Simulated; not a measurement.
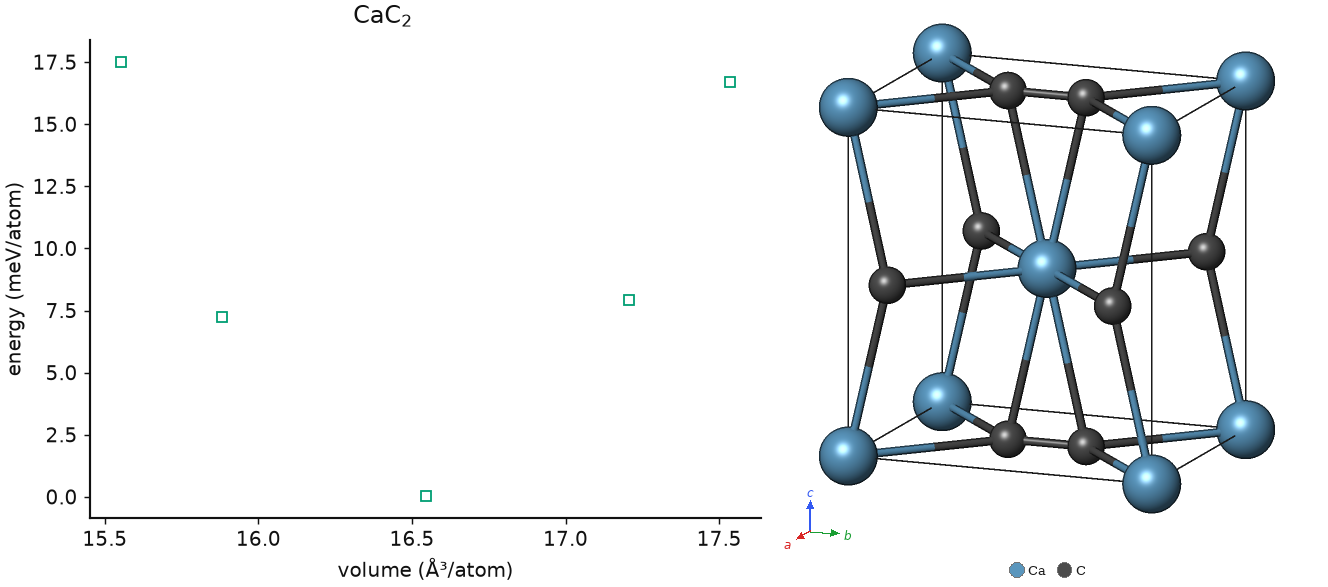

The picture above shows the energy against volume for CaC₂, space group Immm (No. 71). The conventional cell is drawn beside the plot.

Cell as given: a = 4.092 Å, b = 4.092 Å, c = 4.092 Å, α = 124.83°, β = 106.67°, γ = 98.16°; 3 atoms.

Method: plane-wave DFT, no spin polarisation; energies at scaled volumes of the given cell, shape and fractions fixed, counted from the fit's minimum, third-order Birch-Murnaghan fit. Level: PBE.

```json
{"setting": "k mesh", "value": "9×9×9"}
{"setting": "occupations", "value": "Fermi–Dirac"}
{"setting": "smearing width", "value": "0.05 eV"}
{"setting": "potentials", "value": "built-in PAW"}
{"setting": "wave cutoff", "value": "420 eV"}
{"setting": "density cutoff", "value": "1680 eV"}
```

The points at volume 16.21 Å³/atom and 16.88 Å³/atom are left out of the plot. What values does the calculation give there?

```tsv
volume (Å³/atom)	energy (meV/atom)
16.21	1.56
16.88	2.25
```

Keep in mind: the atomic fractions, and in a volume scan the shape, are frozen while scaling, which makes layered, chain and framework solids too stiff.

Run time: the PBE equation of state behind this (3 atoms in its input) took 8.8 s of wall time on 2 threads of Intel Xeon Platinum 8581C (Emerald Rapids). The host was shared, and the program was a development build.
